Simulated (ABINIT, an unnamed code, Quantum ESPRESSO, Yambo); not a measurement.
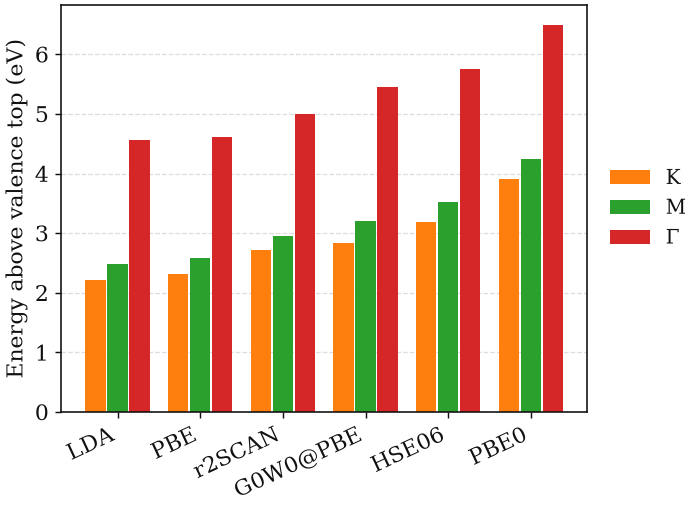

Lowest conduction level at each named k point, counted from the valence-band top at Γ, by several methods on one cell of wurtzite SiC, space group P6_3mc, 4 atoms in the cell; a = 3.076 Å, c = 5.048 Å (hexagonal axes). All runs are without spin-orbit coupling and carry no moments. The cell is at 4 GPa in PBE.

**How do the methods rank at K?**

From low to high: LDA 2.21, PBE 2.32, r2SCAN 2.72, G0W0@PBE 2.84, HSE06 3.18, PBE0 3.91 eV. Too close to rank are r2SCAN against G0W0@PBE (different programs, meshes and cutoffs).

**Do the methods agree on which of these conduction levels is lowest?**

Yes: all put it at K.

| method | program | K (eV) | M (eV) | Γ (eV) |
| --- | --- | --- | --- | --- |
| LDA | ABINIT | 2.21 | 2.49 | 4.56 |
| PBE | unnamed code | 2.32 | 2.59 | 4.62 |
| r2SCAN | Quantum ESPRESSO | 2.72 | 2.96 | 5.00 |
| G0W0@PBE | Yambo | 2.84 | 3.21 | 5.46 |
| HSE06 | unnamed code | 3.18 | 3.52 | 5.76 |
| PBE0 | unnamed code | 3.91 | 4.25 | 6.50 |

Settings. LDA: JTH PAW LDA v2.0, 6×6×3 k mesh, 544 eV cutoff, Fermi-Dirac smearing of 0.05 eV (ABINIT). PBE: unnamed-code PAW, 6×6×3 k mesh, 420 eV cutoff, Fermi-Dirac smearing of 0.05 eV (unnamed code). r2SCAN: SG15 PBE 1.2, 6×6×3 k mesh, 1197 eV cutoff, Fermi-Dirac smearing of 0.05 eV (Quantum ESPRESSO 7.5). G0W0@PBE: PBE, SG15 PBE 1.2, 6×6×4 k mesh, 952 eV cutoff, fixed occupations (Yambo), G0W0 with frequency dependence of W plasmon pole, bands in the response 58, bands in the self-energy 58, cutoff of the response matrix 8 Ry and cutoff of exchange and Vxc 70 Ry. HSE06: unnamed-code PAW, 6×6×3 k mesh, 420 eV cutoff, Fermi-Dirac smearing of 0.05 eV (unnamed code). PBE0: unnamed-code PAW, 6×6×3 k mesh, 420 eV cutoff, Fermi-Dirac smearing of 0.05 eV (unnamed code).

These are six of the 64 methods that were run on this cell. Runs that lie over 0.07 eV from the median of the programs for their method weren't drawn. The runs come from different programs and meshes, which adds differences of its own. LDA, GGA and most meta-GGA functionals understate gaps. HSE06 and PBE0: the k mesh is thin for exact exchange. HSE06 and PBE0: the PAW data sets were made with another functional. r2SCAN: the potentials were made for another functional. G0W0@PBE: the screening block or the number of bands is too small for a converged GW gap. G0W0@PBE: the k mesh is thin for GW. The GW values are at finite bands, cutoffs and mesh, short of the basis limit.

Wall time of the runs with 4 atoms in the input: PBE single point in the unnamed code, 0.58 s on 2 threads; PBE0 band structure in the unnamed code, 59 s on 2 threads; HSE06 band structure in the unnamed code, 2 min on 2 threads. They ran on various Arm Neoverse and Intel Xeon processors. The hosts were shared, and the unnamed code was a development build.
